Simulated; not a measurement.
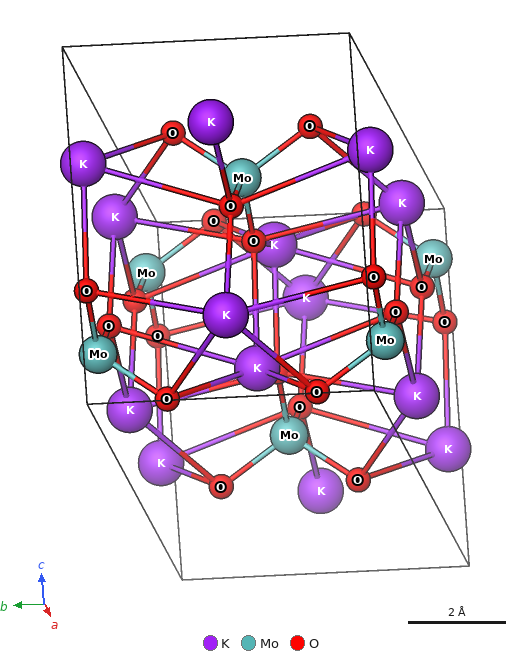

Ball-and-stick drawing of the structure, looking from a general direction. Thin lines show the conventional unit cell, with boundary atoms drawn in all their periodic places.

- The formula is K2MoO4.
- Space group: C2/m (No. 12). Lattice: base-centred monoclinic.
- Content of the cell: 8 K, 4 Mo, 16 O (Z = 4).
- K bonds to eight O at about 2.7 to 3.2 Å. About every Mo there are four O in a tetrahedral arrangement at about 1.8 Å. The O atoms are each bonded to four K and one Mo (about 2.7 to 3.2 Å to K, 1.8 Å to Mo).
- With all bonds counted the structure is a three-dimensional framework. Leaving out the bonds to K, what remains is separate MoO4 groups.

It goes back to a structure listed in the Materials Project. Earlier steps of the study may have refined or changed the cell and positions. It went into a calculation with the program.

Timing: the run behind this (14 atoms in its input) took 25 s of wall time on one thread of AMD EPYC 9R14 (Zen 4), with a peak memory of 1.4 GiB. The host was shared, so the time is rough. The program was a development build.
